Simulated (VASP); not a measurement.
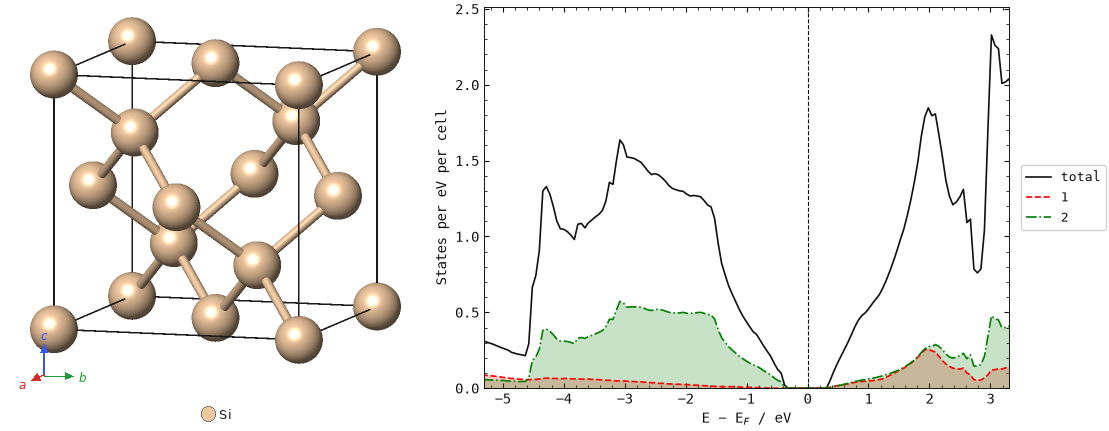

Density of states, beside the structure. Energies are counted from the Fermi level. The partial curves are projected inside the PAW spheres; the rest of the total lies in parts that aren't drawn and between the spheres.

Structure: diamond-type Si, space group Fd-3m, 2 atoms in the primitive cell; cubic a = 5.470 Å.

Level of theory: PBE, VASP PAW PBE potentials, release 64 (Si), no spin polarisation, no spin-orbit coupling, 10×10×10 k mesh in the self-consistent step, 520 eV cutoff, Gaussian smearing of 0.02 eV; code VASP 6.6.1.

**The numbered curves are projections. Which is which? The candidates: Si p, Si s.**

1 is Si s; 2 is Si p.

**Is there a gap at the Fermi level, and how wide?**

There is a gap; over the k points computed it is 0.62 eV.

The density of states was taken on a 15×15×15 mesh with the tetrahedron method. LDA, GGA and most meta-GGA functionals understate gaps. The cell was derived from a database entry in an earlier step, so it needn't be the measured one.

Time and hardware: the VASP run behind this (2 atoms in its input) needed 65 s of wall time on one MPI rank of Intel Xeon Platinum 8175M (Skylake/Cascade Lake). Command: `mpirun -np 1 vasp_std > vasp.out`. The host was shared, so the time is rough.
